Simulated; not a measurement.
Cell and atoms:

```xyz
8
Lattice="11.4474 0.0000 0.0000 0.0000 4.0223 0.0000 0.0000 0.0000 4.4566" Properties=species:S:1:pos:R:3 pbc="T T T"
Sn    7.1149    1.0056    1.6467
Sn    4.3326    3.0167    2.8099
Sn   10.0563    3.0167    3.8750
Sn    1.3912    1.0056    0.5816
S     4.0049    1.0056    0.1008
S     7.4425    3.0167    4.3558
S     1.7188    3.0167    2.3290
S     9.7286    1.0056    2.1275
```

> Work out the structure from the coordinates.

The formula is SnS. Its lattice is primitive orthorhombic, its space group Pnma (No. 62). Counting shared atoms by their share gives 4 Sn, 4 S, or 8 atoms. Each Sn has three S in a trigonal pyramidal arrangement at 2.66 to 2.68 Å. Each S has three Sn in a trigonal pyramidal arrangement at 2.66 to 2.68 Å. The contacts within bonding distance build SnS layers parallel to (100).

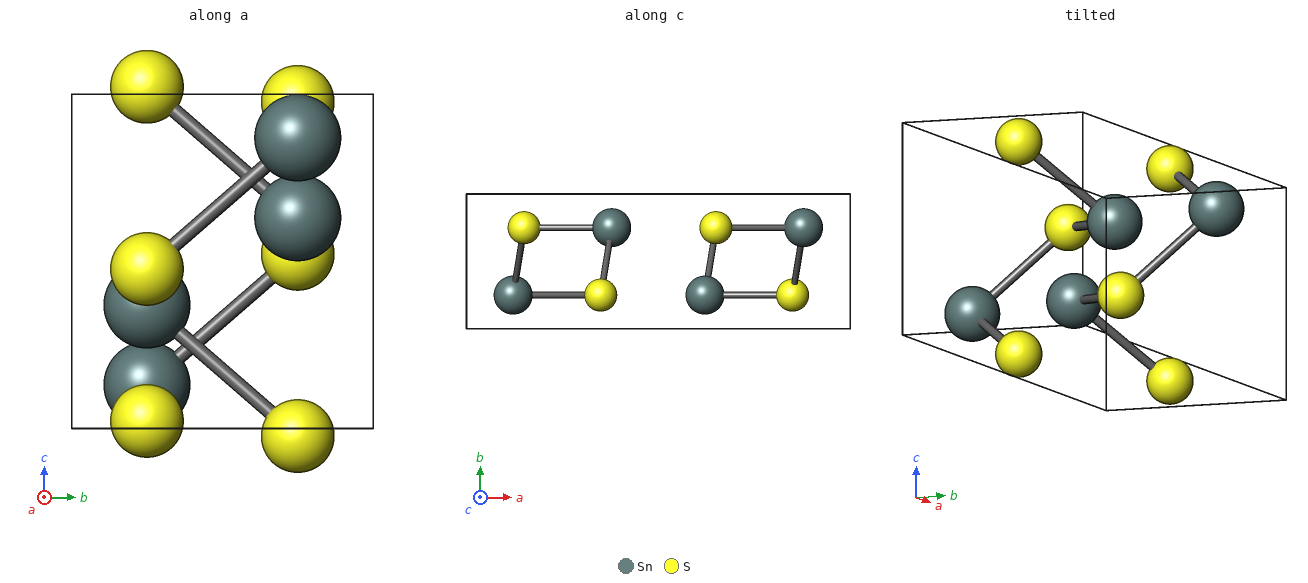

The figure gives a ball-and-stick picture of the atoms, viewed along the a axis, along the c axis and slightly off an axis. Atoms at the boundary of the conventional unit cell (the box) are drawn once for each face, edge or corner they touch. Colours: tin teal, sulfur yellow.

Its origin is a structure listed in the Materials Project. A relaxation with DFT PBE, scalar-relativistic, plane waves, PAW gave the geometry drawn.

Cost: a run of the PBE cell relaxation behind this (8 atoms in its input) took 43 s of wall time on 4 threads of Intel Xeon Platinum 8488C (Sapphire Rapids), with a peak memory of 0.93 GiB. Launch command: `dft run input.yaml --threads 4 --pin off --max-ram 8192MiB --backend cpu --events-out ev --progress --plain --runs-dir out`. The host was shared, and the program was a development build.
